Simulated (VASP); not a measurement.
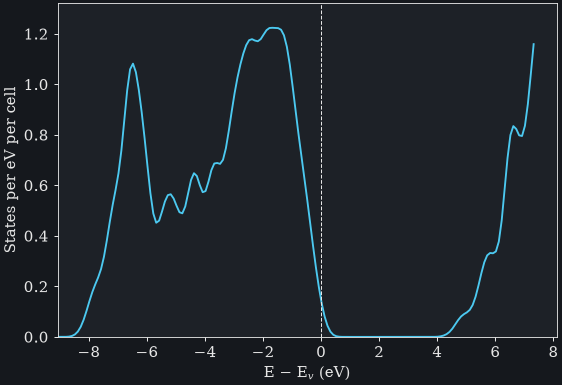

Density of states. Energies are counted from the top of the valence band. The DOS curve is built from the levels of the k mesh with Gaussians 0.55 eV wide, which also blur the band edges; ripples of that width can come from the mesh.

System: rocksalt AlN, space group Fm-3m (No. 225), 2 atoms in the primitive cell.

Space group Fm-3m (No. 225). a = 4.068 Å, b = 4.068 Å, c = 4.068 Å, α = 90.00°, β = 90.00°, γ = 90.00°
```json
{"atom": "Al", "site": "4b", "symmetry": "m-3m", "x": "0.5000", "y": "0.0000", "z": "0.0000"}
{"atom": "N", "site": "4a", "symmetry": "m-3m", "x": "0.0000", "y": "0.0000", "z": "0.0000"}
```

VASP 6.6.1; PBE, VASP PAW PBE potentials, release 64 (Al, N), no spin polarisation, no spin-orbit coupling, 12×12×12 k mesh, 520 eV cutoff.

**Metal or insulator, going by the density of states?**

There is a gap; over the k points computed it is 4.43 eV (indirect; the smallest direct gap on the k mesh is 5.41 eV).

LDA, GGA and most meta-GGA functionals understate gaps. The usual form of AlN is wurtzite. The cell was relaxed beforehand with PBE.

The PBE band structure behind this (2 atoms in its input) took 12 s of wall time on one MPI rank of Intel Xeon 6975P-C (Granite Rapids). Launch command: `mpirun -np 1 vasp_std > vasp.out`. The host was shared, so the time is rough.
